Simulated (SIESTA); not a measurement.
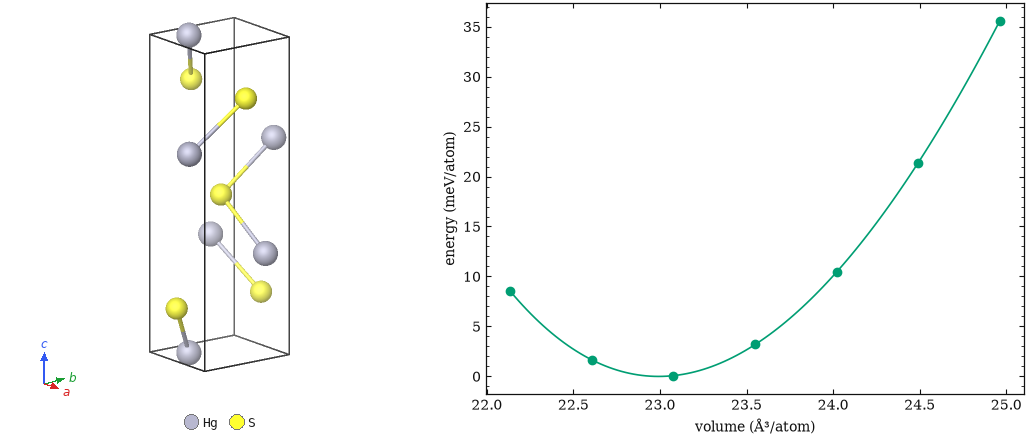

The plot gives the computed energy against volume for HgS, space group P3_221 (No. 154). The conventional cell is drawn beside the plot.

The given structure:
```cif
data_structure
_symmetry_space_group_name_H-M 'P 1'
_symmetry_Int_Tables_number 1
_cell_length_a 4.1450
_cell_length_b 4.1450
_cell_length_c 9.4960
_cell_angle_alpha 90.000
_cell_angle_beta 90.000
_cell_angle_gamma 120.000
_cell_volume 141.29
loop_
_atom_site_label
_atom_site_type_symbol
_atom_site_fract_x
_atom_site_fract_y
_atom_site_fract_z
_atom_site_occupancy
Hg1 Hg 0.28020 0.28020 0.00000 1
Hg2 Hg 0.00000 0.71980 0.33333 1
Hg3 Hg 0.71980 0.00000 0.66667 1
S1 S 0.51110 0.51110 0.50000 1
S2 S 0.00000 0.48890 0.83333 1
S3 S 0.48890 0.00000 0.16667 1
```

How it was computed, with SIESTA 5.4.2: DFT in numerical atomic orbitals with pseudopotentials, no spin polarisation; energies at scaled volumes of the given cell, shape and fractions fixed, counted from the fit's minimum, third-order Birch-Murnaghan fit. Level: LDA.

| setting | value |
| --- | --- |
| k mesh | 6×6×2 |
| occupations | Fermi–Dirac |
| smearing width | 0.05 eV |
| potentials | PseudoDojo 0.4 standard, converted to PSML, two zetas on semicore shells |
| program settings | basis DZP, mesh cutoff 800 Ry |

This calculation gives: equilibrium volume 22.99 Å³/atom and bulk modulus 79.4 GPa.

Now the level changes from LDA to PBEsol. The second calculation uses k mesh 8×8×3. What happens?

The equilibrium volume rises from 22.99 to 23.67 Å³/atom (+3.0 %) and the bulk modulus falls from 79.4 to 71.6 GPa (−10 %).

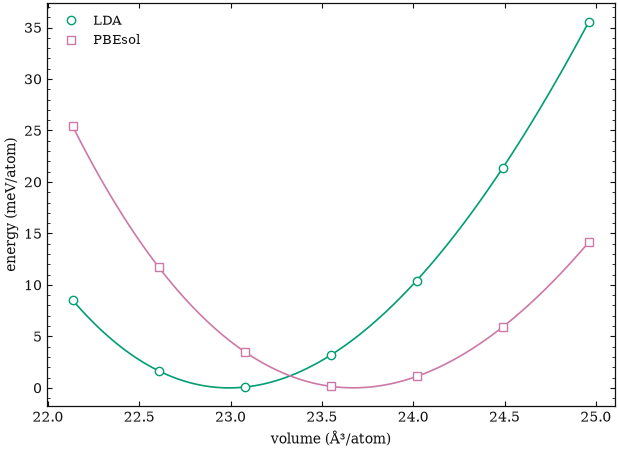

The two results together.

For both, limits of the calculation: mulliken charges of long orbitals; short basis over semicore shells; spin-orbit coupling left out, heavy elements; valence orbitals made in semicore potential; the atomic fractions, and in a volume scan the shape, are frozen while scaling, which makes layered, chain and framework solids too stiff.

V0 and the bulk modulus come from third-order Birch–Murnaghan fits.

Wall time of the runs with 6 atoms in the input: PBEsol single point (7 runs), 30 to 36 s each; LDA single point (7 runs), 88 s to 1.9 min each; PBEsol equation of state, 3.8 min; LDA equation of state, 12 min. They ran on one thread of AMD EPYC 9R45 (Zen 5) or Intel Xeon at 2.5 GHz (Skylake/Cascade Lake). Each time covers all that its run computed. The hosts were shared with other jobs.
